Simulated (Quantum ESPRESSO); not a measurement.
Run report: MoTe$_{2}$, band-structure run (part 1 of 2)

The run: band-structure run of MoTe$_{2}$ (P6₃/mmc, 6 atoms in the cell). Method and program: Kohn-Sham DFT of a periodic cell, BP86, PseudoDojo 0.4.1 SR PBE standard, no spin polarisation (Quantum ESPRESSO 7.5).

The structure derives from an entry of the Crystallography Open Database.

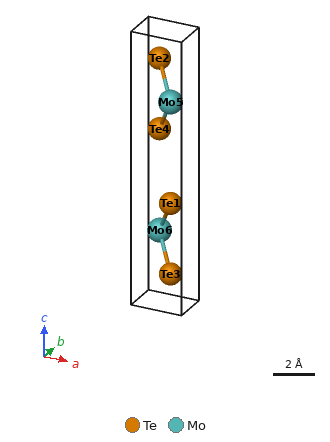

Figure 1. The input geometry (ball-and-stick view of the cell of the calculation, seen slightly off an axis; atoms are numbered from 1 in the order of the input).

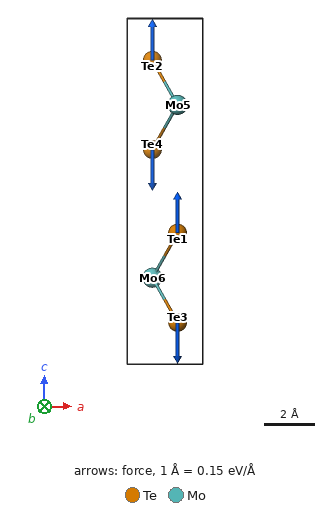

Figure 2. Forces on the atoms as blue arrows (ball-and-stick view of the cell of the calculation, along the b axis; atoms are numbered from 1 in the order of the input). The largest act on all 4 Te atoms (0.25 eV/Å). The geometry is not a stationary point of this energy.

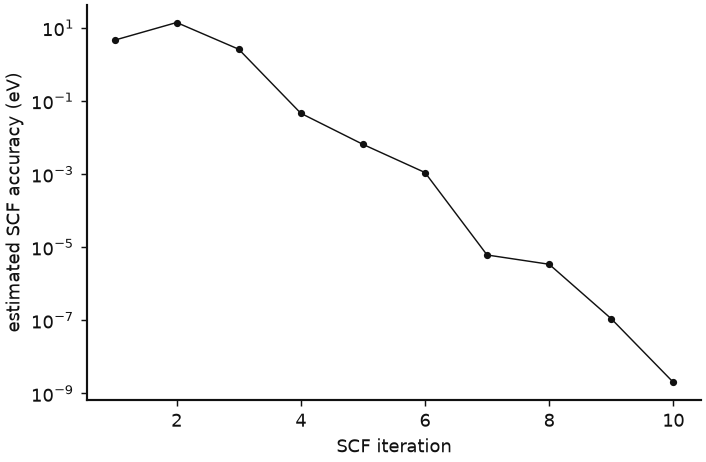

Figure 3. Convergence of the self-consistent field: estimated SCF accuracy against the iteration. The field takes 10 iterations in all.

The input that produced these results follows, with the program's output.

The input
```
&CONTROL
  calculation = 'scf'
  prefix = 'pwscf'
  outdir = './tmp'
  pseudo_dir = './pseudo'
  tprnfor = .true.
  tstress = .true.
  disk_io = 'low'
/
&SYSTEM
  ibrav = 0
  A = 3.5182
  nat = 6
  ntyp = 2
  ecutwfc = 80
  nbnd = 60
  input_dft = 'bp'
  occupations = 'smearing'
  smearing = 'fd'
  degauss = 0.00367493
/
&ELECTRONS
  conv_thr = 1.2d-09
  electron_maxstep = 120
  mixing_beta = 0.5
/
ATOMIC_SPECIES
Te   127.6000 Te.upf
Mo    95.9500 Mo.upf
CELL_PARAMETERS alat
   1.0000000000    0.0000000000    0.0000000000
  -0.5000000000    0.8660254038    0.0000000000
   0.0000000000    0.0000000000    3.9718037633
ATOMIC_POSITIONS alat
Te     0.5000000000    0.2886751346    1.5053136263
Te     0.0000000000    0.5773502692    3.4912155079
Te     0.5000000000    0.2886751346    0.4805882554
Te     0.0000000000    0.5773502692    2.4664901370
Mo     0.5000000000    0.2886751346    2.9788528225
Mo     0.0000000000    0.5773502692    0.9929509408
K_POINTS automatic
9 9 2 0 0 0
```

File pp_density.in
```
&INPUTPP
  prefix = 'pwscf'
  outdir = './tmp'
  filplot = 'density.dat'
  plot_num = 0
/
&PLOT
  nfile = 1
  filepp(1) = 'density.dat'
  iflag = 3
  output_format = 6
  fileout = 'density.cube'
/
```

File pp_potential.in
```
&INPUTPP
  prefix = 'pwscf'
  outdir = './tmp'
  filplot = 'potential.dat'
  plot_num = 11
/
&PLOT
  nfile = 1
  filepp(1) = 'potential.dat'
  iflag = 3
  output_format = 6
  fileout = 'potential.cube'
/
```

File pp_elf.in
```
&INPUTPP
  prefix = 'pwscf'
  outdir = './tmp'
  filplot = 'elf.dat'
  plot_num = 8
/
&PLOT
  nfile = 1
  filepp(1) = 'elf.dat'
  iflag = 3
  output_format = 6
  fileout = 'elf.cube'
/
```

File bands.in
```
&CONTROL
  calculation = 'bands'
  prefix = 'pwscf'
  outdir = './tmp'
  pseudo_dir = './pseudo'
  disk_io = 'low'
  verbosity = 'high'
/
&SYSTEM
  ibrav = 0
  A = 3.5182
  nat = 6
  ntyp = 2
  ecutwfc = 80
  nbnd = 60
  input_dft = 'bp'
  occupations = 'smearing'
  smearing = 'fd'
  degauss = 0.00367493
/
&ELECTRONS
  conv_thr = 1d-08
  electron_maxstep = 120
  mixing_beta = 0.5
  diago_full_acc = .true.
/
ATOMIC_SPECIES
Te   127.6000 Te.upf
Mo    95.9500 Mo.upf
CELL_PARAMETERS alat
   1.0000000000    0.0000000000    0.0000000000
  -0.5000000000    0.8660254038    0.0000000000
   0.0000000000    0.0000000000    3.9718037633
ATOMIC_POSITIONS alat
Te     0.5000000000    0.2886751346    1.5053136263
Te     0.0000000000    0.5773502692    3.4912155079
Te     0.5000000000    0.2886751346    0.4805882554
Te     0.0000000000    0.5773502692    2.4664901370
Mo     0.5000000000    0.2886751346    2.9788528225
Mo     0.0000000000    0.5773502692    0.9929509408
K_POINTS crystal
60
 0.0000000000  0.0000000000  0.0000000000 1
 0.0555555556  0.0000000000  0.0000000000 1
 0.1111111111  0.0000000000  0.0000000000 1
 0.1666666667  0.0000000000  0.0000000000 1
 0.2222222222  0.0000000000  0.0000000000 1
 0.2777777778  0.0000000000  0.0000000000 1
 0.3333333333  0.0000000000  0.0000000000 1
 0.3888888889  0.0000000000  0.0000000000 1
 0.4444444444  0.0000000000  0.0000000000 1
 0.5000000000  0.0000000000  0.0000000000 1
 0.4666666667  0.0666666667  0.0000000000 1
 0.4333333333  0.1333333333  0.0000000000 1
 0.4000000000  0.2000000000  0.0000000000 1
 0.3666666667  0.2666666667  0.0000000000 1
 0.3333333333  0.3333333333  0.0000000000 1
 0.3030303030  0.3030303030  0.0000000000 1
 0.2727272727  0.2727272727  0.0000000000 1
 0.2424242424  0.2424242424  0.0000000000 1
 0.2121212121  0.2121212121  0.0000000000 1
 0.1818181818  0.1818181818  0.0000000000 1
 0.1515151515  0.1515151515  0.0000000000 1
 0.1212121212  0.1212121212  0.0000000000 1
 0.0909090909  0.0909090909  0.0000000000 1
 0.0606060606  0.0606060606  0.0000000000 1
 0.0303030303  0.0303030303  0.0000000000 1
 0.0000000000  0.0000000000  0.0000000000 1
 0.0000000000  0.0000000000  0.5000000000 1
 0.0500000000  0.0000000000  0.5000000000 1
 0.1000000000  0.0000000000  0.5000000000 1
 0.1500000000  0.0000000000  0.5000000000 1
 0.2000000000  0.0000000000  0.5000000000 1
 0.2500000000  0.0000000000  0.5000000000 1
 0.3000000000  0.0000000000  0.5000000000 1
 0.3500000000  0.0000000000  0.5000000000 1
 0.4000000000  0.0000000000  0.5000000000 1
 0.4500000000  0.0000000000  0.5000000000 1
 0.5000000000  0.0000000000  0.5000000000 1
 0.4666666667  0.0666666667  0.5000000000 1
 0.4333333333  0.1333333333  0.5000000000 1
 0.4000000000  0.2000000000  0.5000000000 1
 0.3666666667  0.2666666667  0.5000000000 1
 0.3333333333  0.3333333333  0.5000000000 1
 0.3076923077  0.3076923077  0.5000000000 1
 0.2820512821  0.2820512821  0.5000000000 1
 0.2564102564  0.2564102564  0.5000000000 1
 0.2307692308  0.2307692308  0.5000000000 1
 0.2051282051  0.2051282051  0.5000000000 1
 0.1794871795  0.1794871795  0.5000000000 1
 0.1538461538  0.1538461538  0.5000000000 1
 0.1282051282  0.1282051282  0.5000000000 1
 0.1025641026  0.1025641026  0.5000000000 1
 0.0769230769  0.0769230769  0.5000000000 1
 0.0512820513  0.0512820513  0.5000000000 1
 0.0256410256  0.0256410256  0.5000000000 1
 0.0000000000  0.0000000000  0.5000000000 1
 0.5000000000  0.0000000000  0.5000000000 1
 0.5000000000  0.0000000000  0.0000000000 1
 0.3333333333  0.3333333333  0.0000000000 1
 0.3333333333  0.3333333333  0.2500000000 1
 0.3333333333  0.3333333333  0.5000000000 1
```

Command:
```bash
OMP_NUM_THREADS=1 pw.x -in pw.in > pw.out
OMP_NUM_THREADS=1 pp.x -in pp_density.in > pp_density.out
OMP_NUM_THREADS=1 pp.x -in pp_potential.in > pp_potential.out
OMP_NUM_THREADS=1 pp.x -in pp_elf.in > pp_elf.out
OMP_NUM_THREADS=1 pw.x -in bands.in > bands.out
```

Output
```
This program is part of the open-source Quantum ESPRESSO suite
     for quantum simulation of materials; please cite
         "P. Giannozzi et al., J. Phys.:Condens. Matter 21 395502 (2009);
         "P. Giannozzi et al., J. Phys.:Condens. Matter 29 465901 (2017);
         "P. Giannozzi et al., J. Chem. Phys. 152 154105 (2020);
          URL
     in publications or presentations arising from this work. More details at

     IMPORTANT: XC functional enforced from input :
     Exchange-correlation= BP
                           (   1   1   1   1   0   0   0)
     Any further DFT definition will be discarded
     Please, verify this is what you really want

     Message from routine setup:
     using ibrav=0 with symmetry is DISCOURAGED, use correct ibrav instead

     G-vector sticks info
     --------------------
     sticks:   dense  smooth     PW     G-vecs:    dense   smooth      PW
     Sum         967     967    283                97585    97585   15063

     Using Slab Decomposition

     bravais-lattice index     =            0
     lattice parameter (alat)  =       6.6484  a.u.
     unit-cell volume          =    1010.8264 (a.u.)^3
     number of atoms/cell      =            6
     number of atomic types    =            2
     number of electrons       =        92.00
     number of Kohn-Sham states=           60
     kinetic-energy cutoff     =      80.0000  Ry
     charge density cutoff     =     320.0000  Ry
     scf convergence threshold =      1.2E-09
     mixing beta               =       0.5000
     number of iterations used =            8  plain     mixing
     Exchange-correlation= BP
                           (   1   1   1   1   0   0   0)

     celldm(1)=   6.648434  celldm(2)=   0.000000  celldm(3)=   0.000000
     celldm(4)=   0.000000  celldm(5)=   0.000000  celldm(6)=   0.000000

     crystal axes: (cart. coord. in units of alat)
               a(1) = (   1.000000   0.000000   0.000000 )
               a(2) = (  -0.500000   0.866025   0.000000 )
               a(3) = (   0.000000   0.000000   3.971804 )

     reciprocal axes: (cart. coord. in units 2 pi/alat)
               b(1) = (  1.000000  0.577350 -0.000000 )
               b(2) = (  0.000000  1.154701  0.000000 )
               b(3) = (  0.000000 -0.000000  0.251775 )

     PseudoPot. # 1 for Te read from file:
     Te.upf
     Pseudo is Norm-conserving + core correction, Zval = 16.0
     Generated using ONCVPSP code by D. R. Hamann
     Using radial grid of 1294 points,  6 beta functions with:
                l(1) =   0
                l(2) =   0
                l(3) =   1
                l(4) =   1
                l(5) =   2
                l(6) =   2

     PseudoPot. # 2 for Mo read from file:
     Mo.upf
     Pseudo is Norm-conserving + core correction, Zval = 14.0
     Generated using ONCVPSP code by D. R. Hamann
     Using radial grid of 1640 points,  6 beta functions with:
                l(1) =   0
                l(2) =   0
                l(3) =   1
                l(4) =   1
                l(5) =   2
                l(6) =   2

     atomic species   valence    mass     pseudopotential
     Te               16.00   127.60000     Te( 1.00)
     Mo               14.00    95.95000     Mo( 1.00)

     24 Sym. Ops., with inversion, found (12 have fractional translation)

   Cartesian axes

     site n.     atom                  positions (alat units)
         1        Te     tau(   1) = (   0.5000000   0.2886751   1.5053136  )
         2        Te     tau(   2) = (   0.0000000   0.5773503   3.4912155  )
         3        Te     tau(   3) = (   0.5000000   0.2886751   0.4805883  )
         4        Te     tau(   4) = (   0.0000000   0.5773503   2.4664901  )
         5        Mo     tau(   5) = (   0.5000000   0.2886751   2.9788528  )
         6        Mo     tau(   6) = (   0.0000000   0.5773503   0.9929509  )

     number of k points=    24  Fermi-Dirac smearing, width (Ry)=  0.0037
                       cart. coord. in units 2pi/alat
        k(    1) = (   0.0000000   0.0000000   0.0000000), wk =   0.0123457
        k(    2) = (   0.0000000   0.0000000  -0.1258874), wk =   0.0123457
        k(    3) = (   0.0000000   0.1283001   0.0000000), wk =   0.0740741
        k(    4) = (   0.0000000   0.1283001  -0.1258874), wk =   0.0740741
        k(    5) = (   0.0000000   0.2566001   0.0000000), wk =   0.0740741
        k(    6) = (   0.0000000   0.2566001  -0.1258874), wk =   0.0740741
        k(    7) = (   0.0000000   0.3849002   0.0000000), wk =   0.0740741
        k(    8) = (   0.0000000   0.3849002  -0.1258874), wk =   0.0740741
        k(    9) = (   0.0000000   0.5132002   0.0000000), wk =   0.0740741
        k(   10) = (   0.0000000   0.5132002  -0.1258874), wk =   0.0740741
        k(   11) = (   0.1111111   0.1924501   0.0000000), wk =   0.0740741
        k(   12) = (   0.1111111   0.1924501  -0.1258874), wk =   0.0740741
        k(   13) = (   0.1111111   0.3207501   0.0000000), wk =   0.1481481
        k(   14) = (   0.1111111   0.3207501  -0.1258874), wk =   0.1481481
        k(   15) = (   0.1111111   0.4490502   0.0000000), wk =   0.1481481
        k(   16) = (   0.1111111   0.4490502  -0.1258874), wk =   0.1481481
        k(   17) = (   0.1111111   0.5773503   0.0000000), wk =   0.0740741
        k(   18) = (   0.1111111   0.5773503  -0.1258874), wk =   0.0740741
        k(   19) = (   0.2222222   0.3849002   0.0000000), wk =   0.0740741
        k(   20) = (   0.2222222   0.3849002  -0.1258874), wk =   0.0740741
        k(   21) = (   0.2222222   0.5132002   0.0000000), wk =   0.1481481
        k(   22) = (   0.2222222   0.5132002  -0.1258874), wk =   0.1481481
        k(   23) = (   0.3333333   0.5773503   0.0000000), wk =   0.0246914
        k(   24) = (   0.3333333   0.5773503  -0.1258874), wk =   0.0246914

     Dense  grid:    97585 G-vectors     FFT dimensions: (  40,  40, 160)

     Initial potential from superposition of free atoms

     starting charge      91.9963, renormalised to      92.0000
     Starting wfcs are   56 randomized atomic wfcs +    4 random wfcs

     Self-consistent Calculation

     iteration #  1     ecut=    80.00 Ry     beta= 0.50
     Davidson diagonalization with overlap
     ethr =  1.00E-02,  avg # of iterations =  5.5

     Threshold (ethr) on eigenvalues was too large:
     Diagonalizing with lowered threshold

     Davidson diagonalization with overlap
     ethr =  3.48E-04,  avg # of iterations =  3.5

     total energy              =   -1121.12165193 Ry
     estimated scf accuracy    <       0.33489051 Ry

     iteration #  2     ecut=    80.00 Ry     beta= 0.50
     Davidson diagonalization with overlap
     ethr =  3.64E-04,  avg # of iterations =  2.3

     total energy              =   -1121.04464710 Ry
     estimated scf accuracy    <       0.99693918 Ry

     iteration #  3     ecut=    80.00 Ry     beta= 0.50
     Davidson diagonalization with overlap
     ethr =  3.64E-04,  avg # of iterations =  2.9

     total energy              =   -1121.20429335 Ry
     estimated scf accuracy    <       0.19414078 Ry

     iteration #  4     ecut=    80.00 Ry     beta= 0.50
     Davidson diagonalization with overlap
     ethr =  2.11E-04,  avg # of iterations =  1.6

     total energy              =   -1121.22164784 Ry
     estimated scf accuracy    <       0.00339789 Ry

     iteration #  5     ecut=    80.00 Ry     beta= 0.50
     Davidson diagonalization with overlap
     ethr =  3.69E-06,  avg # of iterations =  7.9

     total energy              =   -1121.22220186 Ry
     estimated scf accuracy    <       0.00047650 Ry

     iteration #  6     ecut=    80.00 Ry     beta= 0.50
     Davidson diagonalization with overlap
     ethr =  5.18E-07,  avg # of iterations =  2.0

     total energy              =   -1121.22228539 Ry
     estimated scf accuracy    <       0.00008436 Ry

     iteration #  7     ecut=    80.00 Ry     beta= 0.50
     Davidson diagonalization with overlap
     ethr =  9.17E-08,  avg # of iterations =  1.0

     total energy              =   -1121.22229380 Ry
     estimated scf accuracy    <       0.00000045 Ry

     iteration #  8     ecut=    80.00 Ry     beta= 0.50
     Davidson diagonalization with overlap
     ethr =  4.88E-10,  avg # of iterations =  4.0

     total energy              =   -1121.22229403 Ry
     estimated scf accuracy    <       0.00000025 Ry

     iteration #  9     ecut=    80.00 Ry     beta= 0.50
     Davidson diagonalization with overlap
     ethr =  2.75E-10,  avg # of iterations =  1.2

     total energy              =   -1121.22229405 Ry
     estimated scf accuracy    <          7.9E-09 Ry

     iteration # 10     ecut=    80.00 Ry     beta= 0.50
     Davidson diagonalization with overlap
     ethr =  8.57E-12,  avg # of iterations =  2.4

     End of self-consistent calculation

          k = 0.0000 0.0000 0.0000 ( 12243 PWs)   bands (ev):

   -48.1062 -48.1062 -24.0130 -24.0130 -24.0126 -24.0126 -24.0010 -24.0010
   -24.0007 -24.0007 -23.9534 -23.9534 -23.9519 -23.9519 -23.9429 -23.9429
   -23.9415 -23.9415 -23.9358 -23.9344 -23.9266 -23.9252 -22.2787 -22.2787
   -22.1276 -22.1276 -22.1276 -22.1276  -0.3583  -0.0411   0.4933   0.9878
     6.8546   8.1542   9.6032  10.8672  10.8672  10.8826  10.8826  11.6462
    11.6462  11.6722  11.6823  11.6823  12.3802  12.7167  15.5764  15.5764
    15.7054  15.7054  15.7845  15.7845  16.0369  16.0369  18.4401  18.9618
    20.0191  20.4366  21.1002  21.6731

          k = 0.0000 0.0000-0.1259 ( 12304 PWs)   bands (ev):

   -48.1062 -48.1062 -24.0128 -24.0128 -24.0128 -24.0128 -24.0009 -24.0009
   -24.0009 -24.0009 -23.9527 -23.9527 -23.9527 -23.9527 -23.9422 -23.9422
   -23.9422 -23.9422 -23.9351 -23.9351 -23.9259 -23.9259 -22.2787 -22.2787
   -22.1276 -22.1276 -22.1276 -22.1276  -0.2365  -0.2365   0.7741   0.7741
     7.3517   7.3517  10.6877  10.6877  10.8747  10.8747  10.8747  10.8747
    11.6644  11.6644  11.6644  11.6644  12.6326  12.6326  15.6117  15.6117
    15.6117  15.6117  15.9394  15.9394  15.9394  15.9394  18.7938  18.7938
    20.6930  20.6931  20.7297  20.7297

          k = 0.0000 0.1283 0.0000 ( 12255 PWs)   bands (ev):

   -48.1051 -48.1051 -24.0117 -24.0114 -24.0103 -24.0099 -24.0030 -24.0028
   -23.9985 -23.9983 -23.9544 -23.9540 -23.9528 -23.9527 -23.9462 -23.9449
   -23.9432 -23.9417 -23.9344 -23.9333 -23.9252 -23.9239 -22.2704 -22.2704
   -22.1442 -22.1442 -22.1307 -22.1307  -0.1858   0.1286   0.6201   1.0982
     7.0462   8.3350   9.5099  10.4852  10.5219  11.0027  11.0293  11.0733
    11.4174  11.4658  11.6281  11.7146  12.5280  12.5925  15.0866  15.0891
    15.1190  15.2048  15.4057  15.6601  15.7179  15.8965  19.0491  19.6380
    20.0728  20.9610  21.3128  21.4882

          k = 0.0000 0.1283-0.1259 ( 12274 PWs)   bands (ev):

   -48.1051 -48.1051 -24.0116 -24.0116 -24.0101 -24.0101 -24.0029 -24.0029
   -23.9984 -23.9984 -23.9536 -23.9536 -23.9534 -23.9534 -23.9455 -23.9455
   -23.9424 -23.9424 -23.9339 -23.9339 -23.9245 -23.9245 -22.2704 -22.2704
   -22.1442 -22.1442 -22.1307 -22.1307  -0.0662  -0.0662   0.8940   0.8940
     7.5273   7.5273  10.4381  10.4381  10.5487  10.5487  11.0153  11.0153
    11.4422  11.4422  11.6271  11.6271  12.5483  12.5483  15.0737  15.0737
    15.1963  15.1963  15.4944  15.4944  15.8458  15.8458  19.4723  19.4723
    20.4665  20.4665  21.2091  21.2091

          k = 0.0000 0.2566 0.0000 ( 12274 PWs)   bands (ev):
```

The BP86 band structure behind this (6 atoms in its input) took 12 min of wall time on one thread of Arm Neoverse V2. The host was shared, so the time is rough.
